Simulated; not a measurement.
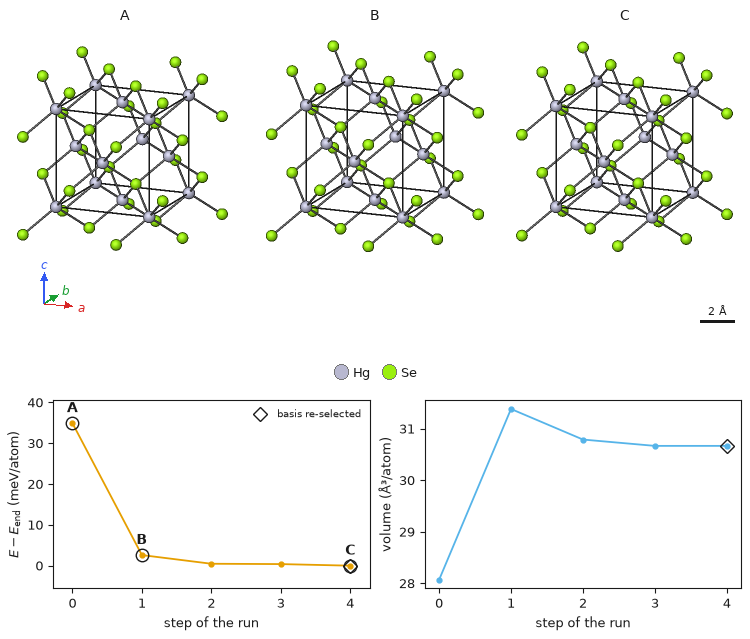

Frames of a relaxation of solid HgSe (set up in F-43m), marked on the history of the run. Style: ball-and-stick. Shown: the conventional cell (4 times the calculation's cell), slightly off an axis. Lengths and directions refer to the drawn axes.

The calculation used an electronic-structure code, DFT PBE, scalar-relativistic, plane waves, PAW. Settings: plane-wave cutoff 420 eV; k-point mesh 12 × 12 × 12; occupations gaussian; smearing width 0.1 eV; no spin polarisation; cell and atoms relaxed; force threshold 0.005 eV/Å; at most 80 steps.

### Describe the path.

After 3 accepted moves (4 points after the start) the energy has fallen by 34.9 meV per atom. All forces vanish by symmetry, so only the cell relaxes. The pressure goes from 4.71 to −0.01 GPa. At 1 point the geometry stayed and the basis and grid were re-selected for the new cell (energy shift of 0.4 meV per atom at most each time). The atoms keep their places relative to the cell (all moves are under 0.005 Å). Cell: a = b = c 6.078 → 6.260 Å (+3.0 %). Volume +9.3 %. Among the contacts that change: Hg–Se 2.632 → 2.711 Å. The space group stays F-43m (No. 216). Energy changes below include the shifts from bases selected anew. From step 0 to 1: volume +11.8 %, energy −32.3 meV per atom. From step 1 to 4: volume −2.3 %, energy −2.6 meV per atom.

| step | E − E(0), meV/atom | pressure, GPa | volume, Å³/atom | note |
| --- | --- | --- | --- | --- |
| 0 | 0.00 | 4.71 | 28.067 |  |
| 1 | -32.32 | -0.92 | 31.384 |  |
| 2 | -34.44 | -0.16 | 30.791 |  |
| 3 | -34.52 | 0.01 | 30.668 |  |
| 4 | -34.91 | -0.01 | 30.668 | same geometry, new basis |

Time and hardware: a run of the PBE cell relaxation behind this (2 atoms in its input) took 44 s of wall time on one thread of Arm Neoverse V1. Launch command: `dft run input.yaml --threads 1 --pin off --max-ram 2560MiB --backend cpu --events-out ev --progress --plain --runs-dir out`. The host was shared with other jobs. The program was a development build.
